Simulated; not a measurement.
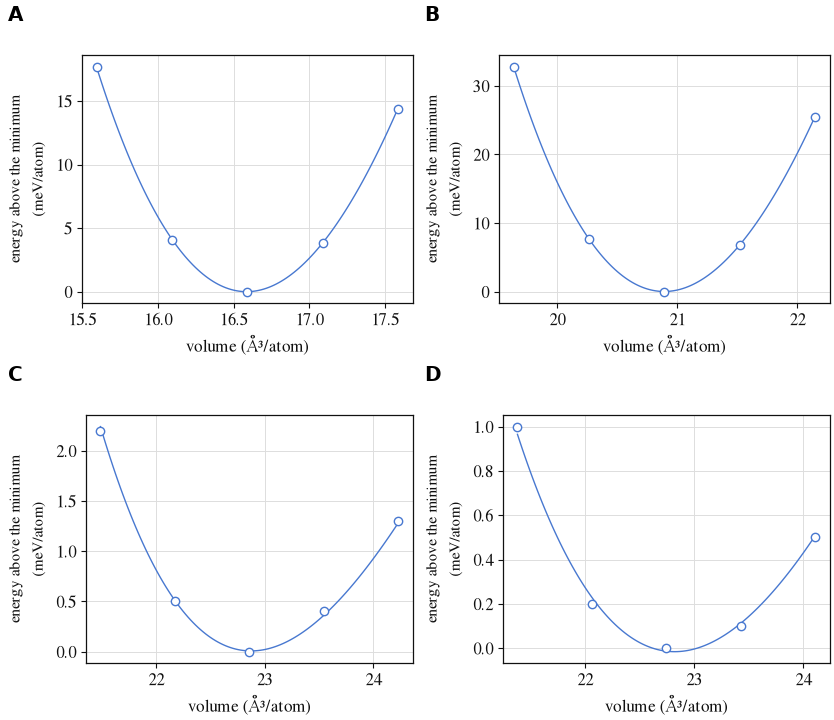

Each panel shows the energy above the minimum against volume for one of these solids: BiAu₂, Fd-3m (No. 227); HBr, Cmc2_1 (No. 36); S, R-3 (No. 148); ScGa₃, Pm-3m (No. 221).

How it was computed, with an electronic-structure code: third-order Birch-Murnaghan fit to density functional energies at scaled volumes of the given relaxed cell, shape and atoms relaxed at each volume (as far as symmetry leaves them free); energies count from the fitted minimum; plane waves with PAW datasets, Γ-centred k mesh. Level: PBEsol, no spin polarisation.

Q: Which panel belongs to which solid?

A: A is ScGa₃ (energy above the minimum from 0.0 meV/atom to 17.7 meV/atom, V0 16.59 Å³/atom, B0 85.3 GPa); B is BiAu₂ (energy above the minimum from 0.0 meV/atom to 32.8 meV/atom, V0 20.89 Å³/atom, B0 123 GPa); C is S (energy above the minimum from 0.0 meV/atom to 2.2 meV/atom, V0 22.87 Å³/atom, B0 6.56 GPa); D is HBr (energy above the minimum from 0.0 meV/atom to 1.0 meV/atom, V0 22.82 Å³/atom, B0 2.78 GPa).

For HBr, limits of the calculation: pressure derivative unusual.

For S, limits of the calculation: pressure derivative unusual.

Time and hardware: 20 of the runs behind this (inputs of 4 to 6 atoms) needed 5.4 to 53 s of wall time each (median 16 s), on 1 to 2 threads of various AMD EPYC, Arm Neoverse and Intel Xeon processors. The hosts were shared, and the program was a development build.
